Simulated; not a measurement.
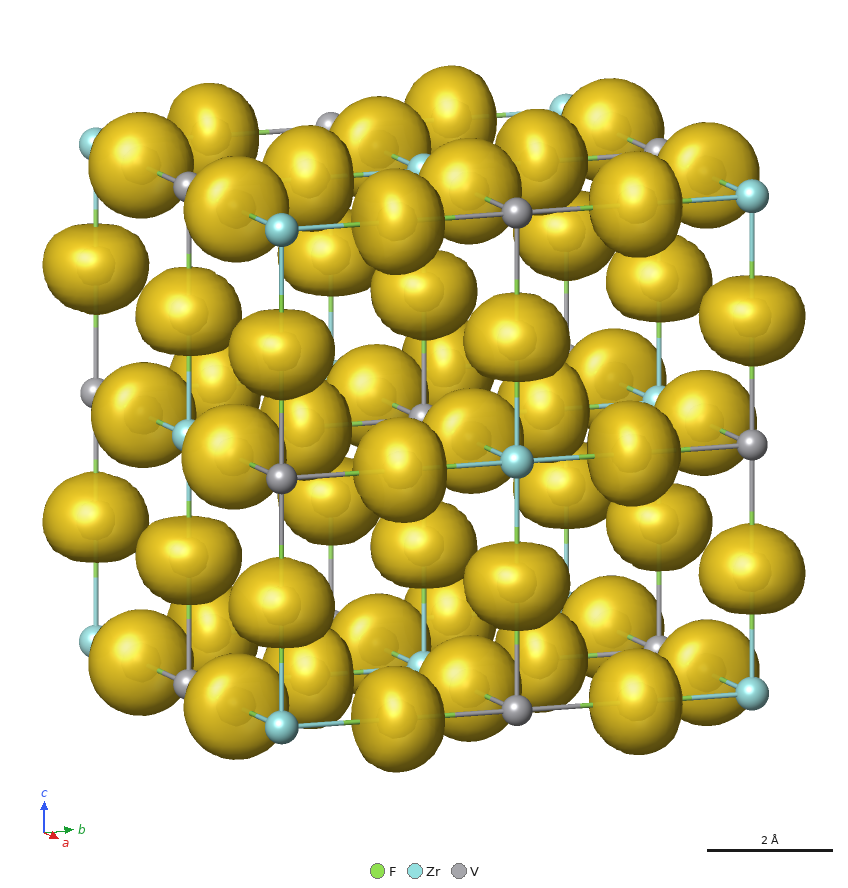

ZrVF6. Isosurface of the ELF at 0.7 (yellow), seen slightly off an axis. Core shells are left out. Sticks mark near contacts.

Space group Fm-3m; not relaxed (largest force 0.5 eV/Å); site moments V: +2.2 μB (×4) in one cell of 32 atoms (parallel moments, as they must be, since the calculation's own cell holds one magnetic site); spin-polarised.

The calculation used DFT, PAW plane waves, r2SCAN.

Core electrons are frozen (PAW), and the valence fields are smoothed inside the atomic spheres.

```cif
data_structure
_symmetry_space_group_name_H-M 'P 1'
_symmetry_Int_Tables_number 1
_cell_length_a 8.1313
_cell_length_b 8.1313
_cell_length_c 8.1313
_cell_angle_alpha 90.000
_cell_angle_beta 90.000
_cell_angle_gamma 90.000
_cell_volume 537.62
loop_
_atom_site_label
_atom_site_type_symbol
_atom_site_fract_x
_atom_site_fract_y
_atom_site_fract_z
_atom_site_occupancy
F1 F 0.00000 0.24575 0.00000 1
F2 F 0.50000 0.74575 0.00000 1
F3 F 0.50000 0.24575 0.50000 1
F4 F 0.00000 0.74575 0.50000 1
F5 F 0.75425 0.00000 0.00000 1
F6 F 0.25425 0.50000 0.00000 1
F7 F 0.25425 0.00000 0.50000 1
F8 F 0.75425 0.50000 0.50000 1
F9 F 0.50000 0.25425 0.00000 1
F10 F 0.00000 0.75425 0.00000 1
F11 F 0.00000 0.25425 0.50000 1
F12 F 0.50000 0.75425 0.50000 1
F13 F 0.24575 0.00000 0.00000 1
F14 F 0.74575 0.50000 0.00000 1
F15 F 0.74575 0.00000 0.50000 1
F16 F 0.24575 0.50000 0.50000 1
F17 F 0.00000 0.00000 0.24575 1
F18 F 0.50000 0.50000 0.24575 1
F19 F 0.50000 0.00000 0.74575 1
F20 F 0.00000 0.50000 0.74575 1
F21 F 0.50000 0.00000 0.25425 1
F22 F 0.00000 0.50000 0.25425 1
F23 F 0.00000 0.00000 0.75425 1
F24 F 0.50000 0.50000 0.75425 1
Zr1 Zr 0.00000 0.00000 0.00000 1
Zr2 Zr 0.50000 0.50000 0.00000 1
Zr3 Zr 0.50000 0.00000 0.50000 1
Zr4 Zr 0.00000 0.50000 0.50000 1
V1 V 0.50000 0.00000 0.00000 1
V2 V 0.00000 0.50000 0.00000 1
V3 V 0.00000 0.00000 0.50000 1
V4 V 0.50000 0.50000 0.50000 1
```

**What do the ELF domains correspond to?**

The ELF exceeds this value in 24 regions wrapped around F (the valence shell of each), counted in one cell of 32 atoms. Any copies at cell faces, edges or corners count once. Along the contacts the grid gives the following. Zr–F (2.00 Å): the ELF peaks at about 0.80 in the valence shell of F, 0.5 Å from its nucleus, and drops to about 0.15 between the two atoms: no localised pair shows between them. V–F (2.07 Å): the ELF peaks at about 0.80 in the valence shell of F, 0.6 Å from its nucleus, and is about 0.05 at the midpoint; no localised pair shows between them.

**Which way does charge flow, and how much by Bader's partition?**

Electrons move from Zr and V towards F. Bader charges: F −0.76, Zr +2.88 and V +1.69 e.

Time and hardware: the run behind this (8 atoms in its input) took 68 s of wall time on one thread (processor not recorded). The program was a development build.
